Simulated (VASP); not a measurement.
```
CELL_PARAMETERS angstrom
3.67585 0.00000 0.00000
-1.83792 3.18338 0.00000
0.00000 0.00000 12.33895
ATOMIC_POSITIONS crystal
Sn 0.66667 0.33333 0.12501
Sn 0.33333 0.66667 0.62501
S 0.00000 0.00000 0.50659
S 0.00000 0.00000 0.00659
S 0.33333 0.66667 0.24340
S 0.66667 0.33333 0.74340
```

Space group P6₃mc; a cell that goes back to a database of computed crystals (as listed there, or changed since), not necessarily the ambient phase; computed pressure about 2 GPa in this cell.

The calculation used Kohn-Sham DFT of a periodic cell, PBE, VASP PAW PBE potentials, recommended (VASP).

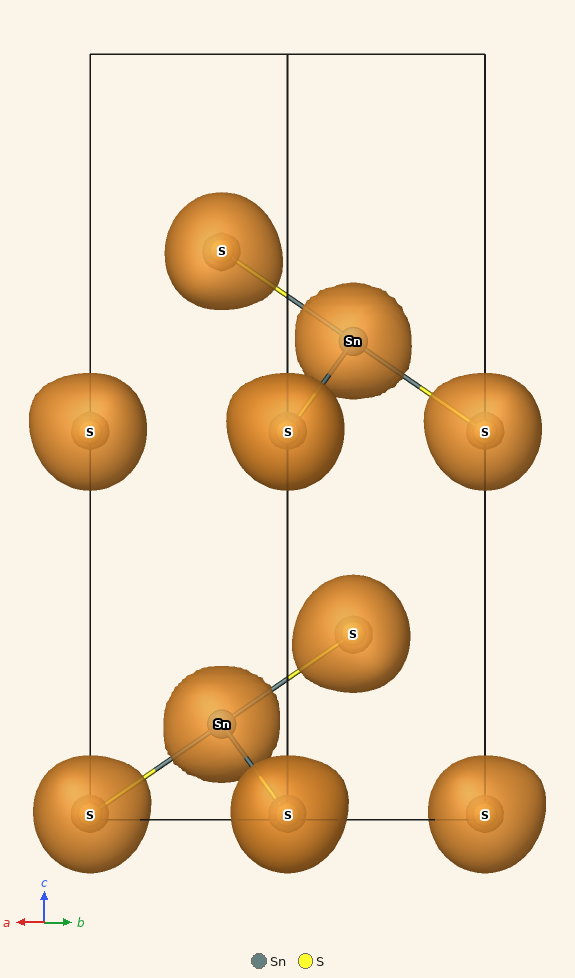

SnS₂. Isosurface of the valence pseudo-density at 0.6 e/Å³ (orange), seen along [110]. Sticks mark near contacts.

Core electrons are frozen (PAW), and the valence fields are smoothed inside the atomic spheres.

Q: Which contacts does the surface bridge?

A: At this value the density breaks into separate islands; it holds about 60 % of the electrons treated as valence. It bridges none of the near contacts. It is pinched off along the shortest Sn–S (2.58 Å) contacts. On the grid the lowest density along these lines, outside the cores, is 0.43 e/Å³ (Sn–S, 2.58 Å).

Q: Metal or insulator at this level of theory?

A: It is gapped, with a Kohn–Sham gap of 1.4 eV at the computed k-points (the band edges may lie off the mesh, which would make the gap smaller).

The PBE single point behind this (6 atoms in its input) took 89 s on one MPI rank of Intel Xeon Platinum 8488C (Sapphire Rapids). Launch command: `mpirun -np 1 vasp_std > vasp.out`. The host was shared with other jobs, which can slow a run.
